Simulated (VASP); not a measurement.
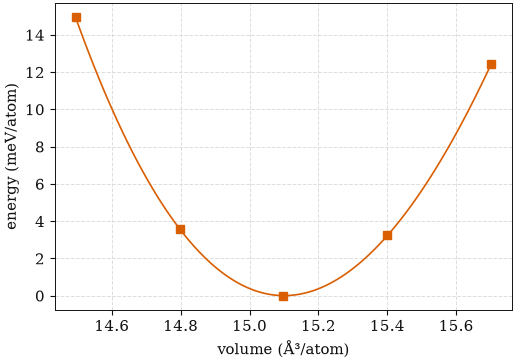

The picture above shows the energy against volume.

Computed with VASP 6.6.1: plane-wave DFT, no spin polarisation; energies at scaled volumes of the given cell, shape and fractions fixed, counted from the fit's minimum, third-order Birch-Murnaghan fit. Level: r2SCAN.

Q: For which of these solids was it computed?
A. Pd, Im-3m (No. 229)
B. C, P6_3/mmc (No. 194)
C. Ti, P6/mmm (No. 191)

A: A, Pd: energy from 0.00 meV/atom to 14.95 meV/atom, V0 15.1 Å³/atom, B0 181 GPa. The others give: C, energy from 0.04 meV/atom to 15.17 meV/atom, V0 5.662 Å³/atom, B0 450 GPa; Ti, energy from 0.00 meV/atom to 10.98 meV/atom, V0 17.1 Å³/atom, B0 119 GPa.

For C, limits of the calculation: the atomic fractions, and in a volume scan the shape, are frozen while scaling, which makes layered, chain and framework solids too stiff.

For Ti, limits of the calculation: the atomic fractions, and in a volume scan the shape, are frozen while scaling, which makes layered, chain and framework solids too stiff.

Timing: 18 timed runs behind this (r2SCAN equation of state) took 27 s to 7.9 min of wall time each (median 76 s), on 1 to 4 MPI ranks of Intel Xeon 6975P-C (Granite Rapids) or Intel Xeon Platinum 8259CL (Skylake/Cascade Lake). Launch command of the longest: `mpirun -np 1 vasp_std > vasp.out`. The hosts were shared, so the times are rough.
